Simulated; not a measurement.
System: C, space group Cmme (No. 67).

Structure:
```
CELL_PARAMETERS angstrom
1.22805 -2.12706 0.00000
1.22805 2.12706 0.00000
0.00000 0.00000 7.17327
ATOMIC_POSITIONS crystal
C 0.08338 0.91662 0.75314
C 0.58338 0.41662 0.24686
C 0.91662 0.08338 0.24686
C 0.41662 0.58338 0.75314
```

Calculation: volume and cell lengths of one structure relaxed by several density functionals; plane waves with PAW datasets, Γ-centred k mesh. All runs: no spin polarisation.

occupations Gaussian; smearing width 0.1 eV.

The space group named is that of the starting cell.

Describe the result: the volume by functional. The cases: PBEsol; PBE; PBE+D3(BJ).

PBE+D3(BJ) gives 8.95 Å³/atom, PBEsol 9.60 Å³/atom and PBE 11.22 Å³/atom.

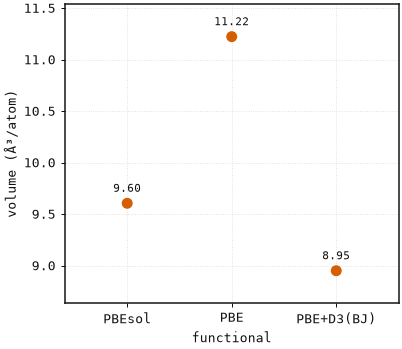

Limits of the calculation: bands overlap; the gap is small or closes, and spin-orbit coupling could change it; structure snapped to symmetry; weakly bound, no dispersion correction.

Time and hardware: 3 of the runs behind this (inputs of 4 atoms) took 2.7 to 6.7 min of wall time each, on one thread of Arm Neoverse V1. The hosts were shared, so the times are rough. The program was a development build.
